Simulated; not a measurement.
Geometry relaxation of C (part 3 of 3)

The same run, continued: C (slab, 24 atoms in the cell); DFT PBEsol, scalar-relativistic, plane waves, PAW, no spin polarisation; cutoff 420 eV, 12×12×1 k-mesh, Gaussian smearing of 0.05 eV. The structure derives from an entry of the Crystallography Open Database. It belongs to a series of runs on one base structure; here: (0 0 1) slab, atoms relaxed.

Geometry of the input (Å; fractional positions):
```
2.5068  0.0000  0.0000
-1.2534  2.1710  0.0000
0.0000  0.0000  38.2015
C  0.3333  0.6667  0.1963
C  0.0000  0.0000  0.2099
C  0.0000  0.0000  0.2501
C  0.6667  0.3333  0.2636
C  0.6667  0.3333  0.3038
C  0.3333  0.6667  0.3173
C  0.3333  0.6667  0.3582
C  0.6667  0.3333  0.3718
C  0.6667  0.3333  0.4120
C  0.0000  0.0000  0.4255
C  0.0000  0.0000  0.4664
C  0.6667  0.3333  0.4799
C  0.6667  0.3333  0.5202
C  0.3333  0.6667  0.5336
C  0.3333  0.6667  0.5739
C  0.0000  0.0000  0.5874
C  0.0000  0.0000  0.6283
C  0.3333  0.6667  0.6418
C  0.3333  0.6667  0.6820
C  0.6667  0.3333  0.6956
C  0.6667  0.3333  0.7364
C  0.3333  0.6667  0.7500
C  0.3333  0.6667  0.7902
C  0.0000  0.0000  0.8037
```

**Output, continued**
```
  k-point 2: bands = ["-14.7784", "-14.5725", "-14.2882", "-13.9102", "-13.4562", "-12.9338", "-12.3619", "-11.7104", "-11.0159", "-10.2566", "-9.5173", "-9.1134", "-6.3103", "-5.2651", "-4.0938", "-2.8624", "-1.6372", "-0.4150", "0.4362", "0.5670", "0.7570", "0.8715", "1.1418", "1.4799", "1.7853", "2.0040", "2.0971", "2.2582", "2.2599", "2.4815", "2.6726", "2.7603", "2.7784", "3.0781", "3.2419", "3.4156", "3.4773", "3.6767", "3.7638", "3.8227", "4.1212", "4.2524", "4.4773", "4.8058", "4.9032", "5.0815", "5.2538", "8.5788", "8.6025", "11.4698", "11.7158", "11.9525", "12.2785", "12.7138", "13.0418", "13.0856", "13.3718", "13.4288", "13.4583", "13.6022", "13.7448", "13.9951", "14.0138", "14.1404", "14.4826", "14.5905", "14.8435", "15.1752", "15.2574", "15.2638", "15.3277", "15.5581"]
  k-point 18: bands = ["-8.2743", "-8.1790", "-7.9248", "-7.8489", "-7.8166", "-7.7561", "-7.7370", "-7.5781", "-7.5189", "-7.0956", "-6.9579", "-5.8290", "-5.6576", "-5.6195", "-5.5367", "-5.2765", "-5.2030", "-5.0972", "-4.9987", "-4.9806", "-4.6891", "-4.6659", "-4.0958", "-3.7924", "-3.6404", "-3.4982", "-3.4019", "-3.3644", "-2.6062", "-2.4010", "-2.3396", "-2.1660", "-1.7475", "-1.7372", "-1.6648", "-1.4672", "-0.2230", "-0.0405", "0.5408", "0.8398", "0.8652", "1.1345", "1.1868", "1.3165", "1.7433", "2.4095", "2.7069", "7.6871", "7.7220", "11.6279", "11.6809", "11.7399", "12.3880", "13.4289", "14.0804", "14.3563", "14.3901", "14.5217", "14.8673", "15.5203", "15.8581", "15.9928", "16.8570", "17.1245", "17.3898", "17.8420", "18.4490", "18.8210", "18.8903", "18.8930", "18.9829", "18.9986"]
--- Relaxed structure (6 steps of the walk, 6 accepted, 0 SCFs on fresh bases) ---
  F+E_penalty+E_count = -5915.73382472 eV   max|allowed force component| = 1.413e-2 eV/Å
  atoms:
    - { symbol: C, position: [0.3333333333333333, 0.6666666666666666, 0.19981328403887544] }
    - { symbol: C, position: [-1.8503717077018632e-17, -1.6768993601243777e-17, 0.20667249730699253] }
    - { symbol: C, position: [-1.8503717077018632e-17, -1.6768993601243777e-17, 0.2504856002233793] }
    - { symbol: C, position: [0.6666666666666666, 0.3333333333333333, 0.2631878034065118] }
    - { symbol: C, position: [0.6666666666666666, 0.3333333333333333, 0.30382747740368704] }
    - { symbol: C, position: [0.3333333333333333, 0.6666666666666666, 0.3172793165822079] }
    - { symbol: C, position: [0.3333333333333333, 0.6666666666666666, 0.35821371502969884] }
    - { symbol: C, position: [0.6666666666666666, 0.3333333333333333, 0.37173979790137557] }
    - { symbol: C, position: [0.6666666666666666, 0.3333333333333333, 0.411966349304518] }
    - { symbol: C, position: [-1.850371707701863e-17, -1.6768993601243774e-17, 0.42550297921617913] }
    - { symbol: C, position: [-1.8503717077018626e-17, -1.676899360124377e-17, 0.4663810855981854] }
    - { symbol: C, position: [0.6666666666666666, 0.3333333333333333, 0.47991377927532897] }
    - { symbol: C, position: [0.6666666666666666, 0.3333333333333333, 0.5201622707225962] }
    - { symbol: C, position: [0.3333333333333333, 0.6666666666666666, 0.5336107713998518] }
    - { symbol: C, position: [0.3333333333333333, 0.6666666666666666, 0.5738582653406339] }
    - { symbol: C, position: [-1.8503717077018626e-17, -1.6768993601243764e-17, 0.5873891636281077] }
    - { symbol: C, position: [-1.8503717077018623e-17, -1.676899360124376e-17, 0.6282731819332442] }
    - { symbol: C, position: [0.3333333333333333, 0.6666666666666666, 0.6418080849354691] }
    - { symbol: C, position: [0.3333333333333333, 0.6666666666666666, 0.6820850753696588] }
    - { symbol: C, position: [0.6666666666666666, 0.3333333333333333, 0.6955310730292402] }
    - { symbol: C, position: [0.6666666666666666, 0.3333333333333333, 0.7368211301116857] }
    - { symbol: C, position: [0.3333333333333333, 0.6666666666666666, 0.7496685017356541] }
    - { symbol: C, position: [0.3333333333333333, 0.6666666666666666, 0.7933247658077792] }
    - { symbol: C, position: [-1.850371707701862e-17, -1.6768993601243752e-17, 0.8002449349991376] }
```

**Trajectory as extended XYZ (Å, eV, eV/Å), 6 frames, from step=1 to step=6**
```
24
Lattice="2.5068 0.0000 0.0000 -1.2534 2.1710 0.0000 0.0000 0.0000 38.2015" Properties=species:S:1:pos:R:3:forces:R:3 step=1 energy=-5914.63763
C     0.0000    1.4473    7.5000    0.0000   0.0000   4.2669
C     0.0000    0.0000    8.0170    0.0000   0.0000  -4.8269
C     0.0000    0.0000    9.5544    0.0000   0.0000   0.8539
C     1.2534    0.7237   10.0683    0.0000   0.0000  -0.4027
C     1.2534    0.7237   11.6058    0.0000   0.0000   0.1568
C     0.0000    1.4473   12.1227    0.0000   0.0000  -0.0711
C     0.0000    1.4473   13.6843    0.0000   0.0000   0.0382
C     1.2534    0.7237   14.2014    0.0000   0.0000  -0.0195
C     1.2534    0.7237   15.7379    0.0000   0.0000   0.0091
C     0.0000    0.0000   16.2550    0.0000   0.0000  -0.0056
C     0.0000    0.0000   17.8166    0.0000   0.0000   0.0035
C     1.2534    0.7237   18.3335    0.0000   0.0000  -0.0025
C     1.2534    0.7237   19.8710    0.0000   0.0000   0.0026
C     0.0000    1.4473   20.3849    0.0000   0.0000  -0.0037
C     0.0000    1.4473   21.9224    0.0000   0.0000   0.0062
C     0.0000    0.0000   22.4393    0.0000   0.0000  -0.0102
C     0.0000    0.0000   24.0009    0.0000   0.0000   0.0178
C     0.0000    1.4473   24.5180    0.0000   0.0000  -0.0338
C     0.0000    1.4473   26.0545    0.0000   0.0000   0.0750
C     1.2534    0.7237   26.5716    0.0000   0.0000  -0.1539
C     1.2534    0.7237   28.1332    0.0000   0.0000   0.3656
C     0.0000    1.4473   28.6501    0.0000   0.0000  -0.8102
C     0.0000    1.4473   30.1876    0.0000   0.0000   4.7391
C     0.0000    0.0000   30.7015    0.0000   0.0000  -4.1930
24
Lattice="2.5068 0.0000 0.0000 -1.2534 2.1710 0.0000 0.0000 0.0000 38.2015" Properties=species:S:1:pos:R:3:forces:R:3 step=2 energy=-5915.45891
C     0.0000    1.4473    7.6204    0.0000   0.0000   1.6090
C     0.0000    0.0000    8.0024    0.0000   0.0000  -2.6413
C     0.0000    0.0000    9.5585    0.0000   0.0000   0.9597
C     1.2534    0.7237   10.0645    0.0000   0.0000  -0.0297
C     1.2534    0.7237   11.6050    0.0000   0.0000   0.0955
C     0.0000    1.4473   12.1209    0.0000   0.0000  -0.0025
C     0.0000    1.4473   13.6833    0.0000   0.0000   0.0167
C     1.2534    0.7237   14.2003    0.0000   0.0000  -0.0032
C     1.2534    0.7237   15.7371    0.0000   0.0000   0.0057
C     0.0000    0.0000   16.2543    0.0000   0.0000  -0.0013
C     0.0000    0.0000   17.8161    0.0000   0.0000   0.0018
C     1.2534    0.7237   18.3333    0.0000   0.0000  -0.0045
C     1.2534    0.7237   19.8710    0.0000   0.0000   0.0033
C     0.0000    1.4473   20.3850    0.0000   0.0000  -0.0062
C     0.0000    1.4473   21.9228    0.0000   0.0000   0.0060
C     0.0000    0.0000   22.4398    0.0000   0.0000  -0.0068
C     0.0000    0.0000   24.0018    0.0000   0.0000   0.0042
C     0.0000    1.4473   24.5188    0.0000   0.0000  -0.0151
C     0.0000    1.4473   26.0560    0.0000   0.0000   0.0044
C     1.2534    0.7237   26.5720    0.0000   0.0000  -0.0808
C     1.2534    0.7237   28.1366    0.0000   0.0000   0.0091
C     0.0000    1.4473   28.6465    0.0000   0.0000  -0.9248
C     0.0000    1.4473   30.2021    0.0000   0.0000   2.5717
C     0.0000    0.0000   30.5833    0.0000   0.0000  -1.5700
24
Lattice="2.5068 0.0000 0.0000 -1.2534 2.1710 0.0000 0.0000 0.0000 38.2015" Properties=species:S:1:pos:R:3:forces:R:3 step=3 energy=-5915.64172
C     0.0000    1.4473    7.5520    0.0000   0.0000   1.1294
C     0.0000    0.0000    7.8541    0.0000   0.0000  -0.3162
C     0.0000    0.0000    9.5816    0.0000   0.0000  -0.5128
C     1.2534    0.7237   10.0628    0.0000   0.0000  -0.4807
C     1.2534    0.7237   11.6079    0.0000   0.0000   0.2897
C     0.0000    1.4473   12.1264    0.0000   0.0000  -0.1455
C     0.0000    1.4473   13.6874    0.0000   0.0000   0.0104
C     1.2534    0.7237   14.2037    0.0000   0.0000   0.0078
C     1.2534    0.7237   15.7399    0.0000   0.0000  -0.0060
C     0.0000    0.0000   16.2566    0.0000   0.0000  -0.0112
C     0.0000    0.0000   17.8171    0.0000   0.0000   0.0124
C     1.2534    0.7237   18.3339    0.0000   0.0000   0.0024
C     1.2534    0.7237   19.8705    0.0000   0.0000   0.0004
C     0.0000    1.4473   20.3841    0.0000   0.0000  -0.0055
C     0.0000    1.4473   21.9209    0.0000   0.0000   0.0031
C     0.0000    0.0000   22.4375    0.0000   0.0000   0.0023
C     0.0000    0.0000   23.9988    0.0000   0.0000  -0.0187
C     0.0000    1.4473   24.5150    0.0000   0.0000  -0.0167
C     0.0000    1.4473   26.0507    0.0000   0.0000   0.1397
C     1.2534    0.7237   26.5687    0.0000   0.0000  -0.2847
C     1.2534    0.7237   28.1395    0.0000   0.0000   0.4508
C     0.0000    1.4473   28.6251    0.0000   0.0000   0.5660
C     0.0000    1.4473   30.3469    0.0000   0.0000   0.2814
C     0.0000    0.0000   30.6506    0.0000   0.0000  -1.0985
24
Lattice="2.5068 0.0000 0.0000 -1.2534 2.1710 0.0000 0.0000 0.0000 38.2015" Properties=species:S:1:pos:R:3:forces:R:3 step=4 energy=-5915.72591
C     0.0000    1.4473    7.6267    0.0000   0.0000   0.2801
C     0.0000    0.0000    7.9109    0.0000   0.0000  -0.3627
C     0.0000    0.0000    9.5630    0.0000   0.0000   0.1354
C     1.2534    0.7237   10.0542    0.0000   0.0000  -0.0448
C     1.2534    0.7237   11.6049    0.0000   0.0000  -0.0125
C     0.0000    1.4473   12.1191    0.0000   0.0000   0.0072
C     0.0000    1.4473   13.6828    0.0000   0.0000   0.0105
C     1.2534    0.7237   14.1997    0.0000   0.0000  -0.0077
C     1.2534    0.7237   15.7366    0.0000   0.0000   0.0062
C     0.0000    0.0000   16.2539    0.0000   0.0000  -0.0011
C     0.0000    0.0000   17.8159    0.0000   0.0000  -0.0015
C     1.2534    0.7237   18.3330    0.0000   0.0000  -0.0097
C     1.2534    0.7237   19.8704    0.0000   0.0000   0.0068
C     0.0000    1.4473   20.3844    0.0000   0.0000  -0.0011
C     0.0000    1.4473   21.9222    0.0000   0.0000   0.0053
C     0.0000    0.0000   22.4393    0.0000   0.0000  -0.0043
C     0.0000    0.0000   24.0013    0.0000   0.0000   0.0217
C     0.0000    1.4473   24.5188    0.0000   0.0000  -0.0179
C     0.0000    1.4473   26.0575    0.0000   0.0000  -0.0002
C     1.2534    0.7237   26.5716    0.0000   0.0000   0.0363
C     1.2534    0.7237   28.1487    0.0000   0.0000   0.0244
C     0.0000    1.4473   28.6451    0.0000   0.0000  -0.1415
C     0.0000    1.4473   30.2929    0.0000   0.0000   0.3516
C     0.0000    0.0000   30.5788    0.0000   0.0000  -0.2813
24
Lattice="2.5068 0.0000 0.0000 -1.2534 2.1710 0.0000 0.0000 0.0000 38.2015" Properties=species:S:1:pos:R:3:forces:R:3 step=5 energy=-5915.73337
C     0.0000    1.4473    7.6347    0.0000   0.0000  -0.0773
C     0.0000    0.0000    7.8918    0.0000   0.0000   0.0712
C     0.0000    0.0000    9.5667    0.0000   0.0000   0.0594
C     1.2534    0.7237   10.0538    0.0000   0.0000  -0.0269
C     1.2534    0.7237   11.6065    0.0000   0.0000   0.0183
C     0.0000    1.4473   12.1217    0.0000   0.0000  -0.0346
C     0.0000    1.4473   13.6856    0.0000   0.0000  -0.0188
C     1.2534    0.7237   14.2019    0.0000   0.0000   0.0055
C     1.2534    0.7237   15.7386    0.0000   0.0000  -0.0048
C     0.0000    0.0000   16.2555    0.0000   0.0000   0.0003
C     0.0000    0.0000   17.8169    0.0000   0.0000   0.0020
C     1.2534    0.7237   18.3337    0.0000   0.0000   0.0045
C     1.2534    0.7237   19.8712    0.0000   0.0000   0.0029
C     0.0000    1.4473   20.3851    0.0000   0.0000  -0.0005
C     0.0000    1.4473   21.9226    0.0000   0.0000  -0.0049
C     0.0000    0.0000   22.4394    0.0000   0.0000  -0.0022
C     0.0000    0.0000   24.0013    0.0000   0.0000  -0.0204
C     0.0000    1.4473   24.5173    0.0000   0.0000   0.0246
C     0.0000    1.4473   26.0558    0.0000   0.0000   0.0282
C     1.2534    0.7237   26.5708    0.0000   0.0000  -0.0355
C     1.2534    0.7237   28.1471    0.0000   0.0000   0.0323
C     0.0000    1.4473   28.6391    0.0000   0.0000  -0.0353
C     0.0000    1.4473   30.3076    0.0000   0.0000  -0.0653
C     0.0000    0.0000   30.5673    0.0000   0.0000   0.0776
24
Lattice="2.5068 0.0000 0.0000 -1.2534 2.1710 0.0000 0.0000 0.0000 38.2015" Properties=species:S:1:pos:R:3:forces:R:3 step=6 energy=-5915.73383
C     0.0000    1.4473    7.6332    0.0000   0.0000   0.0029
C     0.0000    0.0000    7.8952    0.0000   0.0000  -0.0021
C     0.0000    0.0000    9.5689    0.0000   0.0000  -0.0117
C     1.2534    0.7237   10.0542    0.0000   0.0000   0.0123
C     1.2534    0.7237   11.6067    0.0000   0.0000  -0.0091
C     0.0000    1.4473   12.1205    0.0000   0.0000   0.0082
C     0.0000    1.4473   13.6843    0.0000   0.0000   0.0040
C     1.2534    0.7237   14.2010    0.0000   0.0000  -0.0047
C     1.2534    0.7237   15.7377    0.0000   0.0000   0.0023
C     0.0000    0.0000   16.2548    0.0000   0.0000  -0.0024
C     0.0000    0.0000   17.8164    0.0000   0.0000   0.0015
C     1.2534    0.7237   18.3334    0.0000   0.0000  -0.0005
C     1.2534    0.7237   19.8710    0.0000   0.0000  -0.0029
C     0.0000    1.4473   20.3847    0.0000   0.0000   0.0010
C     0.0000    1.4473   21.9222    0.0000   0.0000   0.0024
C     0.0000    0.0000   22.4391    0.0000   0.0000  -0.0009
C     0.0000    0.0000   24.0009    0.0000   0.0000   0.0105
C     0.0000    1.4473   24.5180    0.0000   0.0000  -0.0103
C     0.0000    1.4473   26.0566    0.0000   0.0000  -0.0141
C     1.2534    0.7237   26.5703    0.0000   0.0000   0.0079
C     1.2534    0.7237   28.1476    0.0000   0.0000  -0.0048
C     0.0000    1.4473   28.6384    0.0000   0.0000   0.0125
C     0.0000    1.4473   30.3062    0.0000   0.0000   0.0004
C     0.0000    0.0000   30.5705    0.0000   0.0000  -0.0025
```

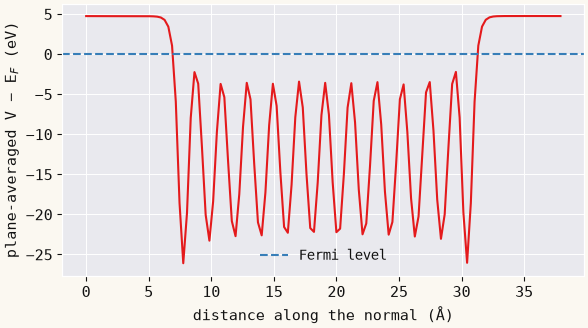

Plane average of the electrostatic potential energy of an electron across the cell, from the Fermi level. The vacuum level lies 4.76 eV above the Fermi level.

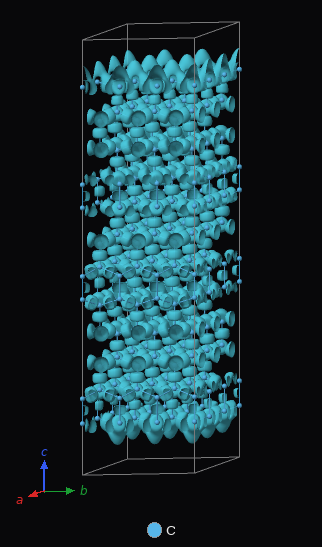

Isosurface of the ELF at 0.7 (cyan), seen slightly off an axis. Core shells and regions of very low density are left out. Sticks mark near contacts. Profiles from the grid: C–C (1.47 Å): the ELF peaks at about 0.95 between the atoms, as expected for localised, shared-pair bonding. C–C (1.53 Å): the ELF peaks at about 0.95 between the atoms (a shared electron pair). The plotted fields are those of the smooth pseudo-waves, so they aren't physical inside the PAW spheres.

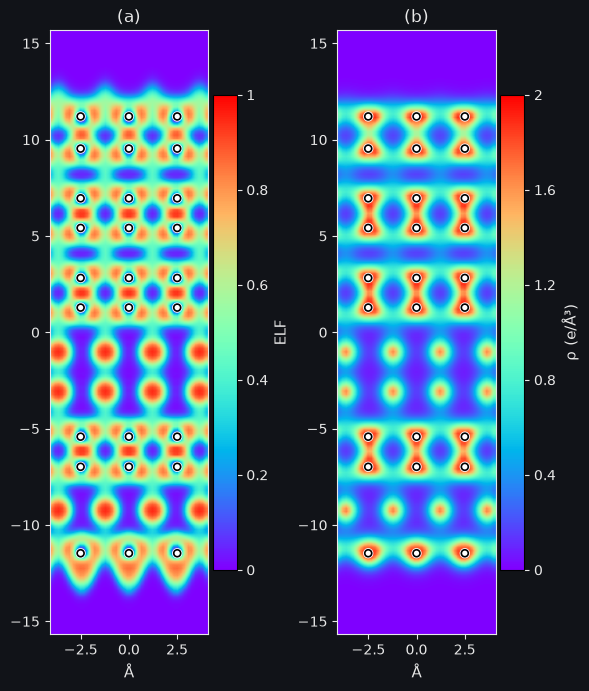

(a) ELF; (b) valence pseudo-density on the (010) plane of the calculation cell, a cut from vacuum to vacuum. Circles mark the nuclei in the plane (C). C–C (1.56 Å): ρ at the midpoint is about 1.5 e/Å³; the ELF peaks at about 0.95 between the atoms, which marks localised, shared-pair bonding. The density dies away to nearly zero in the vacuum.

Cost: the PBEsol relaxation behind this (24 atoms in its input) took 3.1 min of wall time on 2 threads of Arm Neoverse V1, with a peak memory of 0.63 GiB. Launch command: `dft run input.yaml --threads 2 --pin off --max-ram 5120MiB --backend cpu --events-out ev --progress --plain --runs-dir out`. The host was shared, and the program was a development build.
